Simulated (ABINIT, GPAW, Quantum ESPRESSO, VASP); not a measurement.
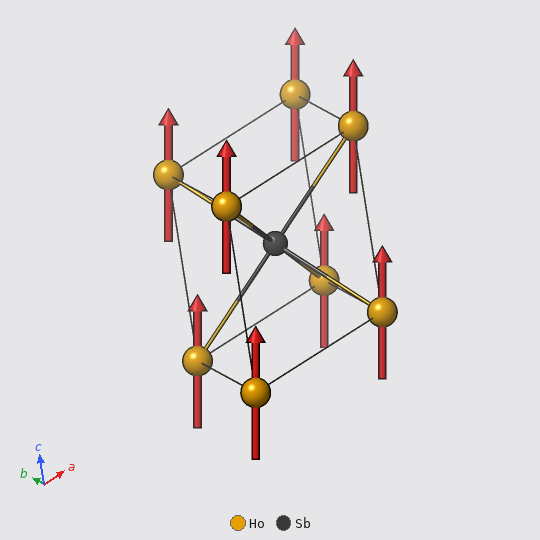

HoSb, rock salt (NaCl type), space group Fm-3m (No. 225), a = 6.130 Å, b = 6.130 Å, c = 6.130 Å, α = 90.00°, β = 90.00°, γ = 90.00°. The run's cell of 2 atoms, with the site moments from ABINIT (JTH PAW PBE v2.0) as arrows (above 0.25 μB; red up, blue down). The cell is a structure as deposited in the Crystallography Open Database.

One fixed geometry in four programs or potential sets. Alike in all runs: functional PBE; k mesh 8 × 8 × 8 on the run's cell of 2 atoms; occupations fermi-dirac, width 0.05 eV; collinear spin, ferromagnetic start; no spin-orbit coupling. All runs are metallic.

| program | pressure (GPa) | net moment (μB per cell of 2) |
| --- | --- | --- |
| Quantum ESPRESSO (SSSP 1.3 efficiency) | 2.9 | 0.02 |
| ABINIT (JTH PAW PBE v2.0) | 3.7 | 3.75 |
| VASP (PBE potentials, release 64 Ho, Sb) | 3.5 | 3.71 |
| GPAW (PAW data 1.2.1) | ? | ? |

> What does GPAW (PAW data 1.2.1) give?

A pressure of 3.3 GPa and a moment of 3.76 μB. The other rows span 2.9 to 3.7 GPa and 0.02 to 3.75 μB.

> Is this cell larger or smaller than the equilibrium cell of this functional?

Smaller: all pressures given are positive (2.9 to 3.7 GPa), so its volume would grow.

Plane-wave pressures hold the error of each finite cutoff. Each run keeps the magnetic state that it reached from a ferromagnetic start.

Notes on single rows: GPAW (PAW data 1.2.1): one-centre terms of the f shell are cut off.

Caveat: semilocal functionals underestimate gaps, so a compound with a small gap can come out metallic; semilocal functionals without U treat localised f shells poorly, and where the shell is open runs can settle in different occupations.

Wall time with 2 atoms in the input: PBE single point in Quantum ESPRESSO, 6.8 min on 2 MPI ranks. Time covers all that its run computed. The hosts were shared with other jobs. Quantum ESPRESSO was version 7.5.
